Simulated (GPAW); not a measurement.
System: zincblende BeTe, space group F-43m, 2 atoms in the primitive cell.

```
Te Be
1.0
     0.00000    2.77000    2.77000
     2.77000    0.00000    2.77000
     2.77000    2.77000    0.00000
Te Be
1 1
Direct
  0.75000 0.75000 0.75000
  0.00000 0.00000 0.00000
```

Computed with GPAW 26.7.0: PBEsol, PAW data sets generated in the run's folder for this functional, no spin polarisation, no spin-orbit coupling, 8×8×8 k mesh, 800 eV cutoff, Fermi-Dirac smearing of 0.05 eV.

What does the calculation give for the electronic structure? The path is Γ–X–W–K–Γ–L–U–W–L–K|U–X.

A semiconductor. The gap along this path is 1.75 eV and indirect, from the valence-band top at Γ to the conduction-band bottom at X; the smallest direct gap is 3.58 eV, at Γ. Three bands meet at the valence-band top at Γ: it is triply degenerate (spin aside). The direct gaps are 4.59 eV at X, 4.96 eV at K and 4.96 eV at U.

Spin-orbit coupling is left out, which matters for Te. LDA, GGA and most meta-GGA functionals understate gaps.

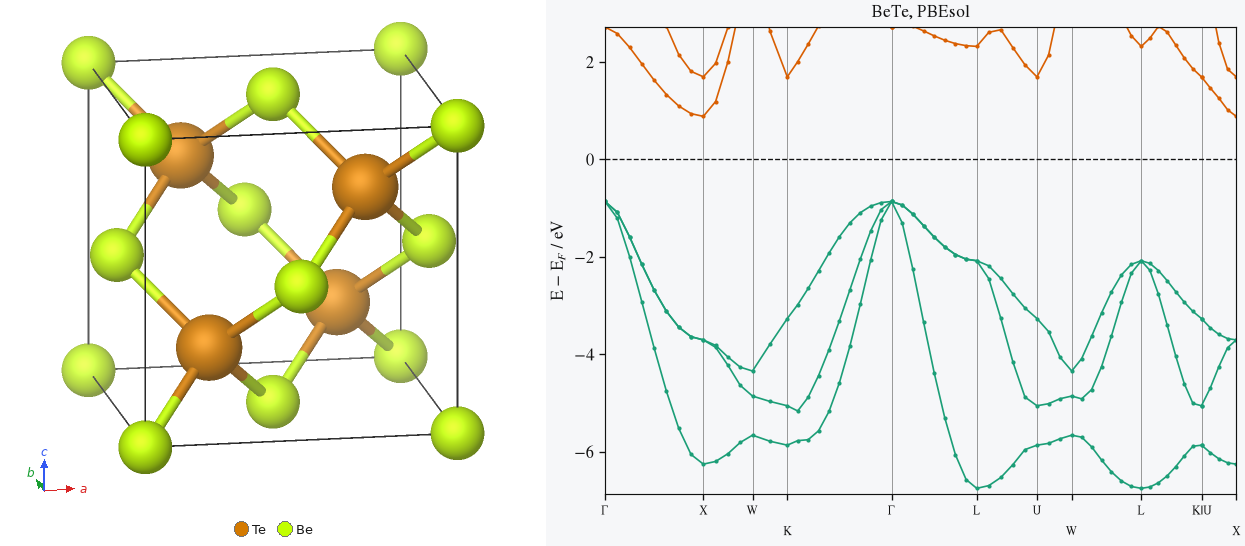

Band structure, beside the structure. Energies are counted from the Fermi level. The path has few k points, so lines between them are rough.

Time and hardware: the PBEsol band structure behind this (2 atoms in its input) took 35 s (wall time) on one thread of Arm Neoverse V2. The host was shared, so the time is rough.
